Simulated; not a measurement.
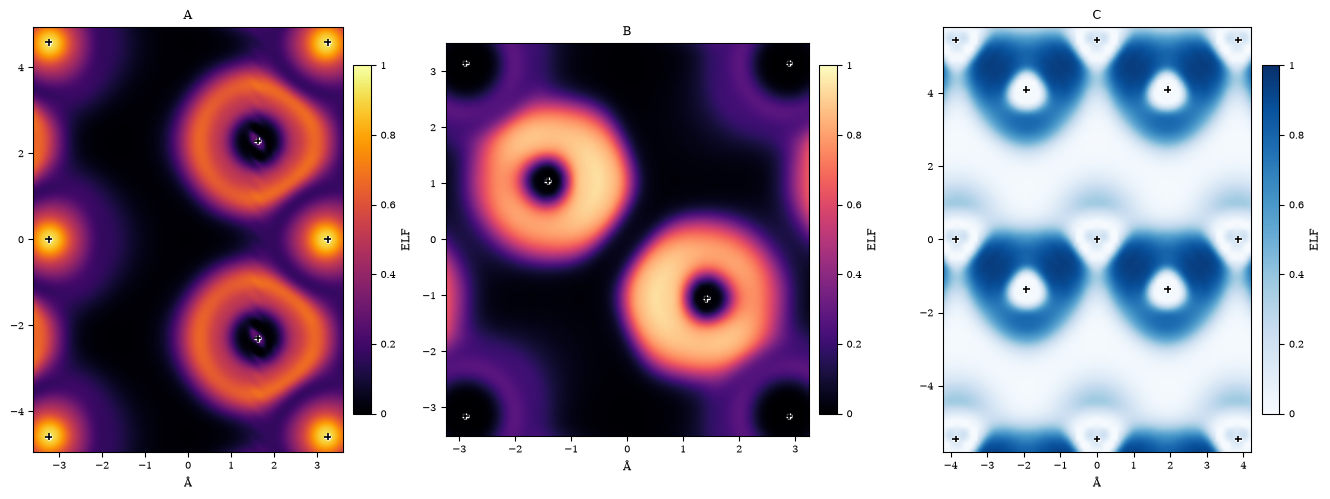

The ELF of 3 systems, each on a plane through atoms (crosses mark nuclei in the plane).

Method: DFT PBEsol, scalar-relativistic, plane waves, PAW.

System 1: AlGaP₂, the (010) plane of the conventional cell. Space group P-4m2; a structure from a database of computed crystals, not necessarily the ambient phase.

```
CELL_PARAMETERS angstrom
3.85908 0.00000 0.00000
0.00000 3.85908 0.00000
0.00000 0.00000 5.45235
ATOMIC_POSITIONS crystal
Al 0.50000 0.50000 0.50000
Ga 0.00000 0.00000 0.00000
P 0.00000 0.50000 0.24968
P 0.50000 0.00000 0.75032
```

System 2: SnS₂, the (110) plane of the conventional cell. Space group P-3m1.

```yaml
crystal:
  lattice:
    - [3.63937, 0.00000, 0.00000]
    - [-1.81968, 3.15178, 0.00000]
    - [0.00000, 0.00000, 5.78175]
  atoms:
    - { symbol: Sn, position: [0.00000, 0.00000, 0.00000] }
    - { symbol: S, position: [0.66667, 0.33333, 0.25499] }
    - { symbol: S, position: [0.33333, 0.66667, 0.74501] }
```

System 3: CdTe, the (011) plane of the conventional cell. Space group F-43m.

Q: Which map belongs to which system?

A: Panel A is system 3, CdTe: the plane holds Cd and Te. Cd–Te (2.81 Å): the ELF is about 0.50 at the midpoint. Panel B is system 2, SnS₂: the plane holds Sn and S. Sn–S (2.57 Å): the ELF peaks at about 0.85 in the valence shell of S, 0.8 Å from its nucleus, and is about 0.55 at the midpoint. Panel C is system 1, AlGaP₂: the plane holds Al and P. Al–P (2.36 Å): the ELF peaks at about 0.95 between the atoms; a covalent bond.

Run times: 3 timed runs behind this (PBEsol cell relaxation; inputs of 2 to 4 atoms) took 10 to 55 s of wall time each, on 1 to 2 threads of Arm Neoverse V2 or Intel Xeon at 2.7 GHz. Launch command of the longest: `dft run input.yaml --threads 1 --pin off --max-ram 3072MiB --backend cpu --events-out ev --progress --plain --runs-dir out`. The hosts were shared, and the program was a development build.
